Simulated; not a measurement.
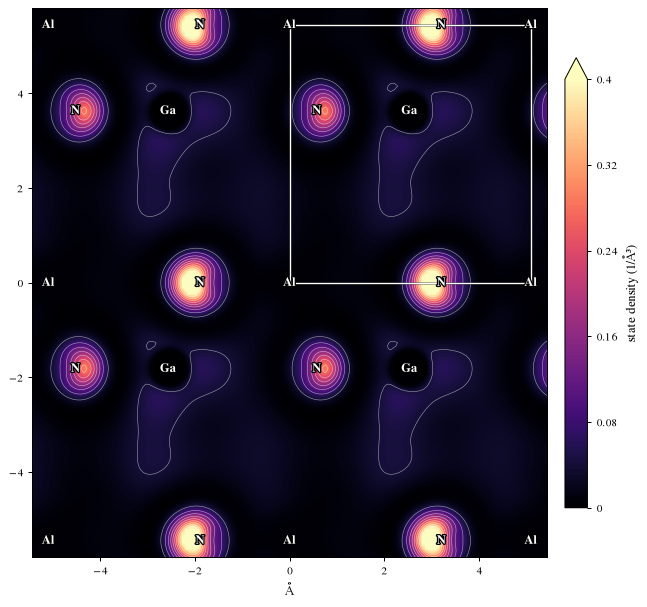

Figure 1: AlGaN2. Density of the Kohn–Sham states from +3.4 to +4.0 eV about the valence-band maximum (the bottom of the conduction band), scaled to one electron a cell: a map on the (110) plane of the conventional cell.

Space group P3m1. The cell comes from a database of computed structures, not from a measurement.

Method: DFT r2SCAN, scalar-relativistic, plane waves, PAW.

Core electrons are frozen (PAW), so the fields are smoothed inside the atomic spheres.

Q: What is the character of these states?

A: Löwdin projections on the PAW files' atomic orbitals give N 2s (40 %), Ga 4s (30 %) and Al 3s (10 %). In space (atomic cells sized by Bader volumes) the density divides as N about 75 %, Ga about 20 % and Al little. The two measures disagree here: the projection uses a minimal set of atomic orbitals, while the spatial cells share out diffuse density by volume. It nearly vanishes midway along the shortest Al–N contact. It nearly vanishes midway along the shortest Ga–N contact.

Timing: of two timed runs behind this (inputs of 4 atoms), the shorter needed 6.1 s of wall time and the longer 34 s, on 2 threads of AMD EPYC 7R43 (Zen 3). The hosts were shared, so the times are rough. The program was a development build.
